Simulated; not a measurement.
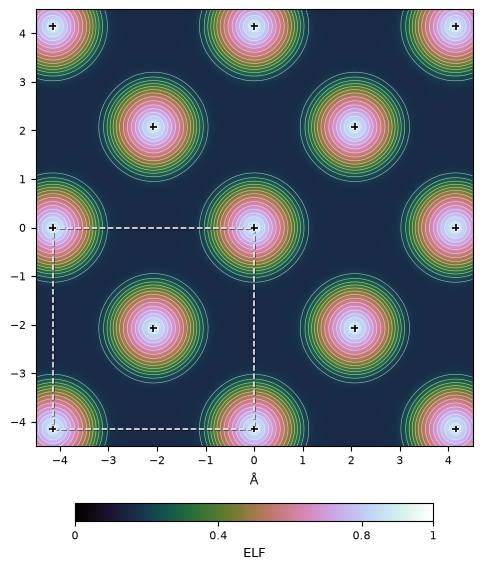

The ELF on a plane through atoms (crosses mark nuclei in the plane).

Level of theory: DFT PBE, scalar-relativistic, plane waves, PAW.

Candidates:
A. As2O5, a = 4.70 Å, b = 8.74 Å, c = 8.75 Å, α = 90.00°, β = 90.00°, γ = 90.00°. Space group P2₁2₁2₁; a structure from a database of computed crystals, not necessarily the ambient phase; started from the database_19 prototype, which need not be the ambient phase.
B. Ag, a = 4.15 Å, b = 4.15 Å, c = 4.15 Å, α = 90.00°, β = 90.00°, γ = 90.00°. Space group Fm-3m; a structure from a database of computed crystals, not necessarily the ambient phase; computed without spin polarisation.

> Which candidate gave the map?

Candidate B: Ag on the (100) plane of the conventional cell, which holds Ag. Ag–Ag (2.93 Å): the ELF is about 0.15 at the midpoint; no localised pair shows between them.

Timing: of two timed runs behind this (PBE cell relaxation), the shorter took 4.8 s of wall time and the longer 6.5 min, on 4 threads of Intel Xeon 6975P-C (Granite Rapids) or Intel Xeon Platinum 8259CL (Skylake/Cascade Lake). The hosts were shared with other jobs. The program was a development build.
